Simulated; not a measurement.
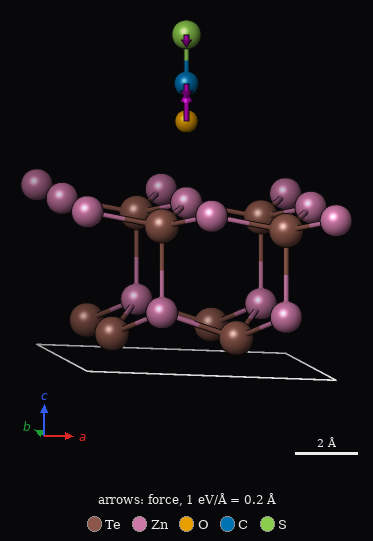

Starting geometry of a slab of composition Zn$_{8}$Te$_{8}$CSO (cut from the F-43m phase) with the computed forces as purple arrows. A ball-and-stick model of the cell of the calculation, outlined in the plane, without the vacuum (origin shifted), seen slightly off an axis.

Case: 1 COS a cell, donor, over a top Zn site. The slab is the (1 1 1) face of ZnTe with COS on it. 8 atoms are held fixed.

All numbers below come from an electronic-structure code, DFT PBE+D3(BJ), scalar-relativistic, plane waves, PAW. Settings: plane-wave cutoff 420 eV; k-point mesh 2 × 2 × 1; occupations gaussian; smearing width 0.05 eV; no spin polarisation; dipole correction; atoms relaxed in a fixed cell; force threshold 0.04 eV/Å; at most 100 steps.

Q: Is this structure relaxed? If not, where do the atoms go?

A: It isn't relaxed: the largest force vector, on the O atom, is 5.17 eV/Å. The final displacements follow the starting forces only in part (cosine between the two patterns 0.34). The O atom moves most: 0.17 Å along the normal (+c). By element the largest moves are O 0.17 Å, C 0.10 Å, S 0.06 Å, Zn 0.03 Å, Te 0.02 Å. The cell doesn't change. Near-neighbour distances that change, for instance: C–O 1.238 → 1.168 Å, C–S 1.611 → 1.565 Å, Te–Zn 2.851 → 2.835 Å, Te–Zn 2.851 → 2.856 Å. The energy falls by 0.257 eV per cell of the calculation in 3 accepted moves (4 points after the start). Largest force component left free by the constraints: 5.2 eV/Å at the start, 0.033 eV/Å at the end. 1 step only repeated the SCF at the same geometry.

The PBE+D3(BJ) relaxation behind this (19 atoms in its input) needed 56 s of wall time on 4 threads of Arm Neoverse V2, with a peak memory of 2.7 GiB. The command was `dft run input.yaml --threads 4 --pin off --max-ram 10240MiB --backend cpu --events-out ev --progress --plain --runs-dir out`. The host was shared, so the time is rough. The program was a development build.
